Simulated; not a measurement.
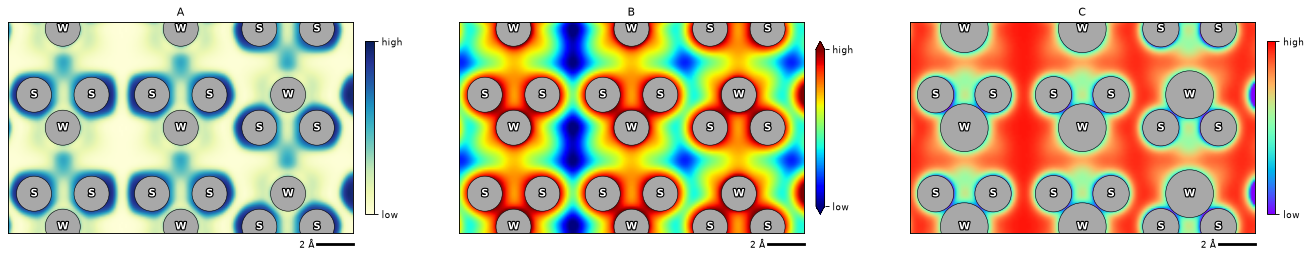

WS2: 3 fields on the (110) plane of the conventional cell, with unlabelled colour scales. Grey discs cover the atomic cores.

Space group P-6m2; a structure from a database of computed crystals, not necessarily the ambient phase.

Computed with Kohn-Sham DFT of a periodic cell, revPBE with D3(BJ), built-in PAW.

**Which field does each panel show? The fields are: electron localisation function, electrostatic potential energy of an electron and valence pseudo-density.**

Panel A: electron localisation function. Panel B: valence pseudo-density. Panel C: electrostatic potential energy of an electron (low next to the atoms, rising into the space between them).

Run time: the revPBE+D3(BJ) cell relaxation behind this (9 atoms in its input) took 2 min (wall time) on 4 threads of Arm Neoverse V2, with a peak memory of 0.73 GiB. The host was shared, and the program was a development build.
